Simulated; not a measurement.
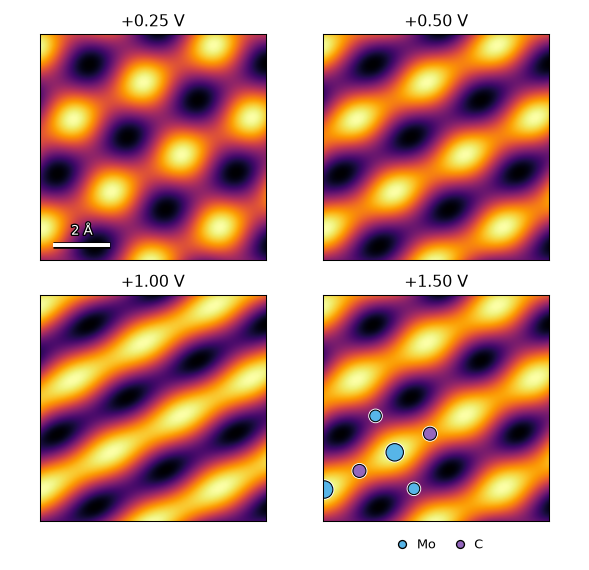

Constant-current images of MoC(100) (P-6m2 bulk, the cell from a database of computed structures, not from a measurement, 10 atomic planes (those closer than 0.6 Å count as one), 12 Å, Mo-terminated) at 4 sample biases, each on its own colour scale; the last has the atoms seen from above drawn over one corner (deeper ones smaller).

Tersoff–Hamann simulation (s-wave tip); biases are sample biases. Bias windows are sharp sums over the levels of the k mesh.

The calculation used DFT PBE, scalar-relativistic, plane waves, PAW. Cutoff 420 eV, 18 × 17 k-points, Gaussian smearing 0.1 eV, dipole correction. The slab is a cut without reconstruction beyond its cell, at the source's lattice constants, with its lower half held fixed and the rest relaxed. No spin polarisation. The run couldn't confirm all of its levels under its output density. The run warns that the functional's potential is rough in the thin density of the vacuum, where the tip is; weak contrasts and barriers may feel it.

```cif
data_structure
_symmetry_space_group_name_H-M 'P 1'
_symmetry_Int_Tables_number 1
_cell_length_a 2.8204
_cell_length_b 2.9120
_cell_length_c 29.7687
_cell_angle_alpha 90.000
_cell_angle_beta 90.000
_cell_angle_gamma 90.000
_cell_volume 244.49
loop_
_atom_site_label
_atom_site_type_symbol
_atom_site_fract_x
_atom_site_fract_y
_atom_site_fract_z
_atom_site_occupancy
C1 C 0.50000 0.50000 0.30233 1
Mo1 Mo 0.00000 0.50000 0.35881 1
C2 C 0.50000 0.00000 0.38705 1
Mo2 Mo 0.00000 0.00000 0.44352 1
C3 C 0.50000 0.50000 0.47176 1
Mo3 Mo 0.00000 0.50000 0.52817 1
C4 C 0.50000 0.00000 0.55642 1
Mo4 Mo 0.00000 0.00000 0.61256 1
C5 C 0.50000 0.50000 0.64239 1
Mo5 Mo 0.00000 0.50000 0.69561 1
```

How do the images change with bias?

Answer.
| bias | set point (e/Å³) | corrugation | brightest over |
| --- | --- | --- | --- |
| +0.25 V | 1.5 × 10⁻⁴ | 5 pm | top Mo atoms |
| +0.50 V | 2.0 × 10⁻⁴ | 6 pm | top Mo atoms |
| +1.00 V | 4.9 × 10⁻⁴ | 11 pm | top Mo atoms |
| +1.50 V | 7.2 × 10⁻⁴ | 12 pm | top Mo atoms |

The slab has states at the Fermi level, so this model gives a current down to small biases. Its work function (top face) is 4.54 eV.

The weakest contrasts here depend on the k mesh and on the tip.

Of two timed runs behind this (inputs of 10 atoms), the shorter took 63 s of wall time and the longer 1.7 min, on one thread of Intel Xeon 6975P-C (Granite Rapids). Among them: PBE relaxation, 63 s. Launch command: `dft run input.yaml --threads 1 --pin off --max-ram 2211MiB --backend cpu --events-out ev --progress --plain --runs-dir out`. The hosts were shared, so the times are rough. The program was a development build.
